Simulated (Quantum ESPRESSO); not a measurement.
## Single-point calculation, with input and output: BN

The run: single-point calculation of BN (F-43m, 2 atoms in the cell). Method and program: Kohn-Sham DFT of a periodic cell, r2SCAN, SG15 PBE 1.2, no spin polarisation (Quantum ESPRESSO 7.5).

The structure derives from a Materials Project entry. The volume is scaled by 0.94.

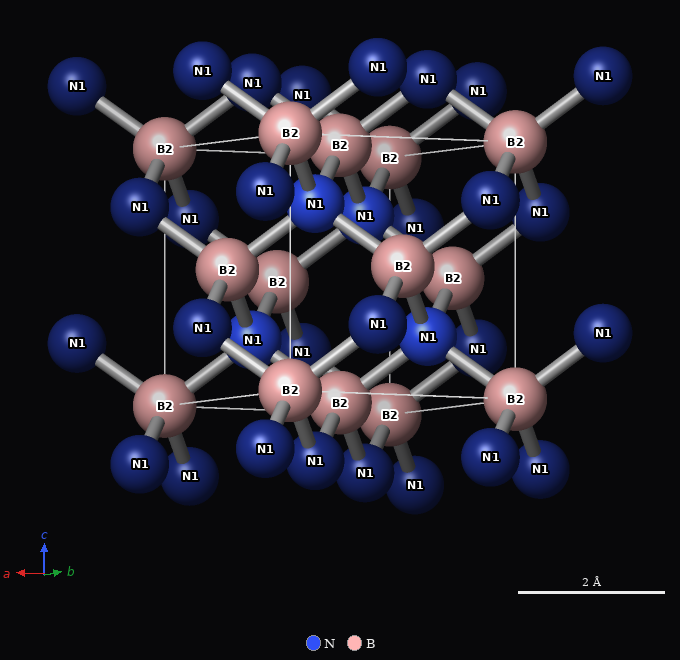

The structure (ball-and-stick view of the cell 4 times as large as that of the calculation, set on its symmetry axes, seen at an oblique angle; neighbours outside the cell are drawn fainter; atoms are numbered from 1 in the order of the input). An atom can appear more than once, as a periodic image. Near neighbours in the periodic cell (some may lie outside the picture): N has 4 B at 1.54 Å; B has 4 N at 1.54 Å.

Input:
```
&CONTROL
  calculation = 'scf'
  prefix = 'pwscf'
  outdir = './tmp'
  pseudo_dir = './pseudo'
  tstress = .true.
  disk_io = 'nowf'
/
&SYSTEM
  ibrav = 0
  nat = 2
  ntyp = 2
  ecutwfc = 88
  nbnd = 9
  input_dft = 'r2scan'
  occupations = 'smearing'
  smearing = 'fd'
  degauss = 0.00367493
  nosym = .true.
  nr1 = 32
  nr2 = 32
  nr3 = 32
/
&ELECTRONS
  conv_thr = 1d-08
  electron_maxstep = 120
  mixing_beta = 0.5
/
ATOMIC_SPECIES
N     14.0070 N_ONCV_PBE-1.2.upf
B     10.8100 B_ONCV_PBE-1.2.upf
CELL_PARAMETERS angstrom
   0.0000000000    1.7759905947    1.7759905947
   1.7759905947    0.0000000000    1.7759905947
   1.7759905947    1.7759905947    0.0000000000
ATOMIC_POSITIONS crystal
N      0.2500000000    0.2500000000    0.2500000000
B      0.0000000000    0.0000000000    0.0000000000
K_POINTS automatic
10 10 10 0 0 0
```

Run on 4 threads of Intel Xeon (Sapphire Rapids), 32 GiB of memory available, shared host.

Command:
```bash
OMP_NUM_THREADS=1 mpirun -n 4 pw.x -nk 4 -in pw.in > pw.out
```

What the program printed:
```
This program is part of the open-source Quantum ESPRESSO suite
     for quantum simulation of materials; please cite
         "P. Giannozzi et al., J. Phys.:Condens. Matter 21 395502 (2009);
         "P. Giannozzi et al., J. Phys.:Condens. Matter 29 465901 (2017);
         "P. Giannozzi et al., J. Chem. Phys. 152 154105 (2020);
          URL
     in publications or presentations arising from this work. More details at

     IMPORTANT: XC functional enforced from input :
     Exchange-correlation= R2SCAN
                           (   0   0   0   0   0 497 498)
     Any further DFT definition will be discarded
     Please, verify this is what you really want

     K-points division:     npool     =       4
     Subspace diagonalization in iterative solution of the eigenvalue problem:
     a serial algorithm will be used

     G-vector sticks info
     --------------------
     sticks:   dense  smooth     PW     G-vecs:    dense   smooth      PW
     Sum         547     547    187                 8393     8393    1639

     Using Slab Decomposition

     bravais-lattice index     =            0
     lattice parameter (alat)  =       4.7463  a.u.
     unit-cell volume          =      75.6047 (a.u.)^3
     number of atoms/cell      =            2
     number of atomic types    =            2
     number of electrons       =         8.00
     number of Kohn-Sham states=            9
     kinetic-energy cutoff     =      88.0000  Ry
     charge density cutoff     =     352.0000  Ry
     scf convergence threshold =      1.0E-08
     mixing beta               =       0.5000
     number of iterations used =            8  plain     mixing
     Exchange-correlation= R2SCAN
                           (   0   0   0   0   0 497 498)

     celldm(1)=   4.746293  celldm(2)=   0.000000  celldm(3)=   0.000000
     celldm(4)=   0.000000  celldm(5)=   0.000000  celldm(6)=   0.000000

     crystal axes: (cart. coord. in units of alat)
               a(1) = (   0.000000   0.707107   0.707107 )
               a(2) = (   0.707107   0.000000   0.707107 )
               a(3) = (   0.707107   0.707107   0.000000 )

     reciprocal axes: (cart. coord. in units 2 pi/alat)
               b(1) = ( -0.707107  0.707107  0.707107 )
               b(2) = (  0.707107 -0.707107  0.707107 )
               b(3) = (  0.707107  0.707107 -0.707107 )

     PseudoPot. # 1 for N  read from file:
     N_ONCV_PBE-1.2.upf
     Pseudo is Norm-conserving, Zval =  5.0
     Generated using ONCVPSP code by D. R. Hamann
     Using radial grid of  602 points,  4 beta functions with:
                l(1) =   0
                l(2) =   0
                l(3) =   1
                l(4) =   1

     PseudoPot. # 2 for B  read from file:
     B_ONCV_PBE-1.2.upf
     Pseudo is Norm-conserving, Zval =  3.0
     Generated using ONCVPSP code by D. R. Hamann
     Using radial grid of  602 points,  4 beta functions with:
                l(1) =   0
                l(2) =   0
                l(3) =   1
                l(4) =   1

     atomic species   valence    mass     pseudopotential
     N                 5.00    14.00700     N ( 1.00)
     B                 3.00    10.81000     B ( 1.00)

     No symmetry found

   Cartesian axes

     site n.     atom                  positions (alat units)
         1        N      tau(   1) = (   0.3535534   0.3535534   0.3535534  )
         2        B      tau(   2) = (   0.0000000   0.0000000   0.0000000  )

     number of k points=   504  Fermi-Dirac smearing, width (Ry)=  0.0037

     Number of k-points >= 100: set verbosity='high' to print them.

     Dense  grid:     8393 G-vectors     FFT dimensions: (  32,  32,  32)

     WARNING: libxc functional with ID  497 depends
      on external parameters: check the user_guide of
      QE if you need to modify them or to check their
      default values.

     WARNING: libxc functional with ID  498 depends
      on external parameters: check the user_guide of
      QE if you need to modify them or to check their
      default values.

     Initial potential from superposition of free atoms

     starting charge       7.9803, renormalised to       8.0000
     Starting wfcs are random

     Self-consistent Calculation

     iteration #  1     ecut=    88.00 Ry     beta= 0.50
     Davidson diagonalization with overlap
     ethr =  1.00E-02,  avg # of iterations =  7.9

     total energy              =     -25.68502551 Ry
     estimated scf accuracy    <       4.83916926 Ry

     iteration #  2     ecut=    88.00 Ry     beta= 0.50
     Davidson diagonalization with overlap
     ethr =  1.00E-02,  avg # of iterations =  1.0

     total energy              =     -25.72992386 Ry
     estimated scf accuracy    <       0.75654256 Ry

     iteration #  3     ecut=    88.00 Ry     beta= 0.50
     Davidson diagonalization with overlap
     ethr =  9.46E-03,  avg # of iterations =  1.0

     total energy              =     -25.73175946 Ry
     estimated scf accuracy    <       0.04754835 Ry

     iteration #  4     ecut=    88.00 Ry     beta= 0.50
     Davidson diagonalization with overlap
     ethr =  5.94E-04,  avg # of iterations =  1.0

     total energy              =     -25.73187432 Ry
     estimated scf accuracy    <       0.00010112 Ry

     iteration #  5     ecut=    88.00 Ry     beta= 0.50
     Davidson diagonalization with overlap
     ethr =  1.26E-06,  avg # of iterations =  4.2

     total energy              =     -25.73188567 Ry
     estimated scf accuracy    <       0.00000905 Ry

     iteration #  6     ecut=    88.00 Ry     beta= 0.50
     Davidson diagonalization with overlap
     ethr =  1.13E-07,  avg # of iterations =  1.0

     total energy              =     -25.73188638 Ry
     estimated scf accuracy    <       0.00000175 Ry

     iteration #  7     ecut=    88.00 Ry     beta= 0.50
     Davidson diagonalization with overlap
     ethr =  2.18E-08,  avg # of iterations =  1.0

     total energy              =     -25.73188644 Ry
     estimated scf accuracy    <       0.00000009 Ry

     iteration #  8     ecut=    88.00 Ry     beta= 0.50
     Davidson diagonalization with overlap
     ethr =  1.11E-09,  avg # of iterations =  1.2

     End of self-consistent calculation

     Number of k-points >= 100: set verbosity='high' to print the bands.

     the Fermi energy is    14.3264 ev

!    total energy              =     -25.73188645 Ry
     estimated scf accuracy    <          8.1E-09 Ry
     smearing contrib. (-TS)   =       0.00000000 Ry
     internal energy E=F+TS    =     -25.73188645 Ry

     The total energy is F=E-TS. E is the sum of the following terms:
     one-electron contribution =       5.07807565 Ry
     hartree contribution      =       3.53498642 Ry
     xc contribution           =      -7.53682765 Ry
     ewald contribution        =     -26.80812087 Ry

     convergence has been achieved in   8 iterations

     Computing stress (Cartesian axis) and pressure

          total   stress  (Ry/bohr**3)                   (kbar)     P=      195.99
   0.00133231  -0.00000000  -0.00000000          195.99       -0.00       -0.00
  -0.00000000   0.00133230  -0.00000000           -0.00      195.99       -0.00
  -0.00000000  -0.00000000   0.00133230           -0.00       -0.00      195.99

=------------------------------------------------------------------------------=
   JOB DONE.
=------------------------------------------------------------------------------=
```

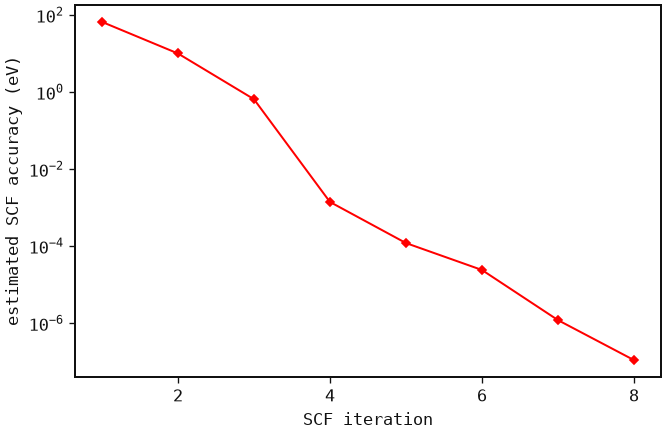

Convergence of the self-consistent field: estimated SCF accuracy against the iteration. The field takes 8 iterations in all.

Key numbers:

| quantity | value |
| --- | --- |
| outcome | converged |
| space group (tolerance 0.01 Å) | F-43m (216) |
| electrons treated | 8 |
| free energy | −350.1002 eV |
| Fermi energy | 14.326 eV |
| gap on the k-point mesh | 5.06 eV |
| pressure | 19.60 GPa |
| wall time | 36 s (CPU time 2.4 min) |
| peak memory | 0.32 GiB |

Notes:

Further notes kept with the run: potentials made for another functional. Points of doubt noted for this run: potentials made for another functional. The cell is under a pressure of 19.6 GPa at this level, so it is not at its volume of zero pressure.
